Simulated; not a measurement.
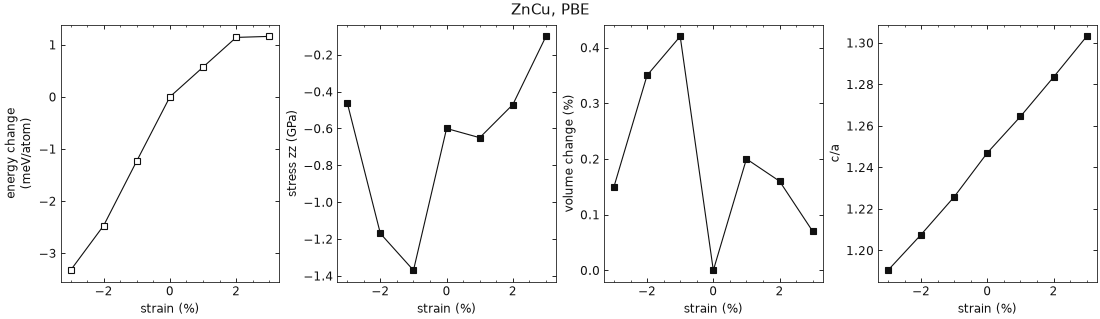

The figure shows the energy change, stress zz, volume change and c/a against strain for ZnCu, space group P4/mmm (No. 123).

Cell as given: a = 2.754 Å, b = 2.754 Å, c = 3.434 Å, α = 90.00°, β = 90.00°, γ = 90.00°; 2 atoms.

Method: energy, stress and cell of a relaxed crystal along a series of strains, atoms and what the cell freedom names relaxed within the symmetry; stress is positive in compression; plane waves with PAW datasets, Γ-centred k mesh; energies extrapolated to zero smearing. Level: PBE, no spin polarisation.

wave cutoff 420 eV; k mesh 16×16×12; occupations Gaussian; smearing width 0.1 eV; strain kind uniaxial along c; cell freedom lengths a and b free, angles held.

**Is the given structure stable along this path?**

No: the energy falls towards negative values, so the start isn't a stationary minimum along this path.

**Read off the course of the energy change.**

It rises from −3.33 meV/atom at strain −3 % to 1.16 meV/atom at 3 %.

Keep in mind: given cell holds a small stress on this mesh; given cell is unstable to this strain.

Wall times with 2 atoms in the input: PBE single point, 7.5 s; PBE cell relaxation (6 runs), 35 to 44 s each. They ran on one thread (processor not recorded). The times give a sense of scale, and aren't a controlled comparison. The program was a development build.
